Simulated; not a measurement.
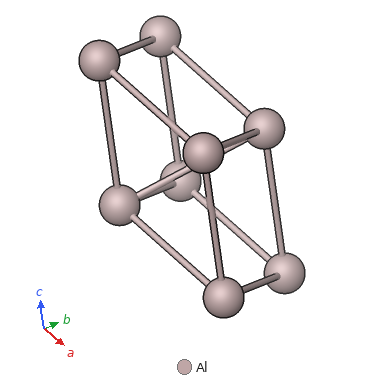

System: Al, space group Im-3m (No. 229). The picture shows the cell.

The given structure:
```xyz
1
Lattice="-1.5912 1.5912 1.5912 1.5912 -1.5912 1.5912 1.5912 1.5912 -1.5912" Properties=species:S:1:pos:R:3 pbc="T T T"
Al    0.0000    0.0000    0.0000
```

Calculation: deformation of a crystal at fixed volume, lengths along the axis scaled against those across it, fractional coordinates fixed, by plane-wave density functional theory with PAW datasets, free energies less that of the undisturbed cell, pressure positive in compression; scalar-relativistic. Level: r2SCAN, no spin polarisation.

```tsv
setting	value
wave cutoff	500 eV
k mesh	24×24×24
occupations	Gaussian
smearing width	0.15 eV
k shift	(0, 0, 0) (mesh steps)
start	as given
path	tetragonal
axis direction	(0, 0, 1) (Cartesian unit vector)
```

What does the calculation give for the energy change and pressure against relative axial ratio? The relative axial ratio takes the values 0.650, 0.707, 0.780, 0.850, 0.920, 0.960, 1.000, 1.050, 1.100, 1.200, 1.300, 1.414, 1.500.

The energy change is 216 meV/atom at relative axial ratio 0.650 and −104 meV/atom at 1.500; the lowest computed point is at relative axial ratio 1.414 (−112 meV/atom); there is a further local minimum at 0.850 (−18 meV/atom); the curve passes over a maximum at 1.000 (0 meV/atom). The pressure goes from 10.8 GPa at relative axial ratio 0.650 to −0.8 GPa at 1.500, not monotonically, with a low of −1.2 GPa at 1.414, and changes sign near 1.21.

```json
{"axial ratio relative to the start": "0.650", "energy change (meV/atom)": "216", "pressure (GPa)": "10.8"}
{"axial ratio relative to the start": "0.707", "energy change (meV/atom)": "57", "pressure (GPa)": "5.3"}
{"axial ratio relative to the start": "0.780", "energy change (meV/atom)": "-11", "pressure (GPa)": "2.0"}
{"axial ratio relative to the start": "0.850", "energy change (meV/atom)": "-18", "pressure (GPa)": "0.9"}
{"axial ratio relative to the start": "0.920", "energy change (meV/atom)": "-7", "pressure (GPa)": "0.5"}
{"axial ratio relative to the start": "0.960", "energy change (meV/atom)": "-2", "pressure (GPa)": "0.5"}
{"axial ratio relative to the start": "1.000", "energy change (meV/atom)": "0", "pressure (GPa)": "0.5"}
{"axial ratio relative to the start": "1.050", "energy change (meV/atom)": "-4", "pressure (GPa)": "0.4"}
{"axial ratio relative to the start": "1.100", "energy change (meV/atom)": "-15", "pressure (GPa)": "0.4"}
{"axial ratio relative to the start": "1.200", "energy change (meV/atom)": "-57", "pressure (GPa)": "0.0"}
{"axial ratio relative to the start": "1.300", "energy change (meV/atom)": "-97", "pressure (GPa)": "-0.6"}
{"axial ratio relative to the start": "1.414", "energy change (meV/atom)": "-112", "pressure (GPa)": "-1.2"}
{"axial ratio relative to the start": "1.500", "energy change (meV/atom)": "-104", "pressure (GPa)": "-0.8"}
```

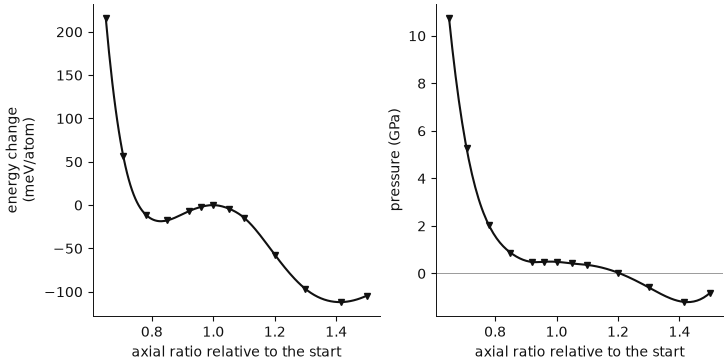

Limits of the calculation: reference crystal is not relaxed.

Cost: 13 of the runs behind this (r2SCAN single point) needed 3.7 to 68 s of wall time each (median 46 s), on one thread of AMD EPYC (Zen 3) or Intel Xeon Platinum 8488C (Sapphire Rapids). Launch command: `dft run input.yaml --threads 1 --pin off --max-ram 2560MiB --backend cpu --events-out ev --progress --plain --runs-dir out`. The hosts were shared with other jobs. The program was a development build.
